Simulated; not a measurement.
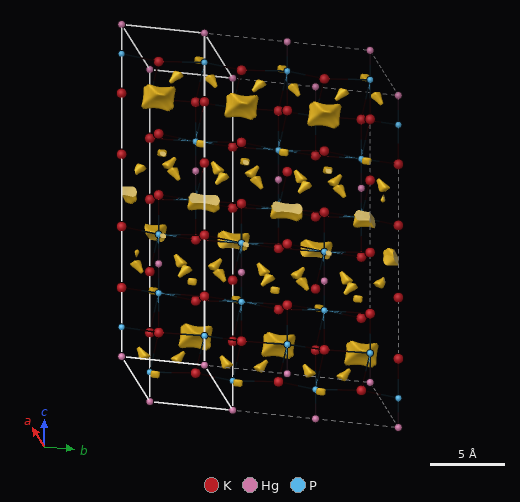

The yellow surface encloses the points that the centre of a probe sphere of radius 0.60 Å can occupy in K₄HgP₂ (R-3m, No. 166), computed on a grid of about 0.16 Å (1×3×1 cells shown, view from a free direction; pale faces close the region where the box cuts it).

Atoms are hard spheres with covalent radii (Cordero): K 2.03 Å, Hg 1.32 Å, P 1.07 Å.

Origin of the cell: the end point of a relaxation with DFT, PBE, plane waves, PAW.

```xyz
21
Lattice="5.7010 0.0000 0.0000 -2.8505 4.9372 0.0000 0.0000 0.0000 27.3067" Properties=species:S:1:pos:R:3 pbc="T T T"
K     2.8505    1.6457   19.7863
K     2.8505    1.6457   25.7250
K     0.0000    3.2915   23.8634
K     0.0000    0.0000   21.6479
Hg    0.0000    0.0000    0.0000
P     0.0000    3.2915   20.6201
P     0.0000    0.0000   24.8912
K     0.0000    3.2915    1.5818
K     0.0000    3.2915    7.5205
K     0.0000    0.0000    5.6589
K     2.8505    1.6457    3.4434
Hg    2.8505    1.6457    9.1022
P     0.0000    0.0000    2.4156
P     2.8505    1.6457    6.6867
K     0.0000    0.0000   10.6840
K     0.0000    0.0000   16.6227
K     2.8505    1.6457   14.7611
K     0.0000    3.2915   12.5456
Hg    0.0000    3.2915   18.2045
P     2.8505    1.6457   11.5178
P     0.0000    3.2915   15.7889
```

Do these regions connect?

Answer. They are isolated pockets that do not connect across cells.

What share of the cell can the probe's centre reach?

Answer. About 1.6 % of the volume (12 Å³ of 768.6 Å³).

Give the largest included and the largest free sphere.

Answer. The largest sphere that fits anywhere has a diameter of 1.99 Å; the largest that can travel through the crystal, about 1.0 Å.

How does the connectivity change as the probe shrinks?

Answer. Below a radius of about 0.48 Å the space forms a two-dimensional network in layers parallel to (001). Below a radius of about 0.35 Å the space forms a three-dimensional network. These are grid estimates, good to about 0.05 Å.

Timing: the PBE relaxation behind this (7 atoms in its input) took 27 s on 2 threads of AMD EPYC 7R13 (Zen 3), with a peak memory of 0.87 GiB. Command: `dft run input.yaml --threads 2 --pin off --max-ram 20275MiB --backend cpu --events-out ev --progress --plain --runs-dir out`. The host was shared, and the program was a development build.
